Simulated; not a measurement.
# BaO2: properties at the relaxed cell

Program: an electronic-structure code. Level of theory: DFT PBE, scalar-relativistic, plane waves, PAW. These are calculated values, not measurements.

## 1. Starting point

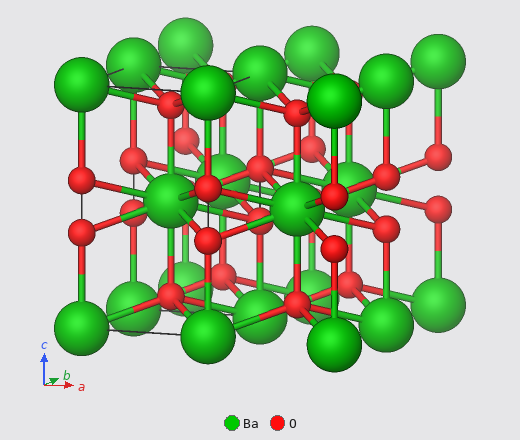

The starting structure, seen slightly off an axis (barium green, oxygen red). 2×2×1 cells are drawn. Atoms on the faces are drawn again on the opposite ones. The cell drawn here is the conventional one, which holds 2 of the cells typed in the input.

Coordinates:

```
CELL_PARAMETERS angstrom
-1.91734 1.91734 3.46183
1.91734 -1.91734 3.46183
1.91734 1.91734 -3.46183
ATOMIC_POSITIONS crystal
Ba 0.00000 0.00000 0.00000
O 0.39228 0.39228 0.00000
O 0.60772 0.60772 0.00000
```

This cell was relaxed beforehand with the same method: volume 16.97 Å³/atom, gap on the mesh 2.31 eV.

## 2. Optical spectrum

Contents of input.yaml:

```yaml
crystal:
  lattice:
    - [-1.9173446322, 1.9173446322, 3.4618286978]
    - [1.9173446322, -1.9173446322, 3.4618286978]
    - [1.9173446322, 1.9173446322, -3.4618286978]
  atoms:
    - { symbol: Ba, position: [0.0, 0.0, 0.0] }
    - { symbol: O, position: [0.3922837503, 0.3922837503, 0.0] }
    - { symbol: O, position: [0.6077162497, 0.6077162497, 0.0] }
basis:
  ecutwfc: 420
kpoints:
  mp_grid: { grid: [10, 10, 10] }
hamiltonian:
  xc: pbe
scf:
  occupations: { method: gaussian, width: 0.02 }
  n_extra_bands: 12
output:
  forces: false
  stress: false
  eigenvalues: true
  optics: { e_range: [0, 14], sigma: 0.1, nscf_kmesh: { grid: [15, 15, 15] } }
checkpoint:
  read: start.run
  write: ck
  compress: false
  write_wavefunctions: false
  write_every: 100000
```

The run is started by

```
dft run input.yaml --threads 1 --pin off --max-ram 2560MiB --backend cpu --events-out ev --progress --plain --runs-dir out
```

What time and memory should one allow on 1 thread of Intel Xeon 6975P-C (Granite Rapids), shared host?

About 54 s, with a peak of 1.4 GiB.
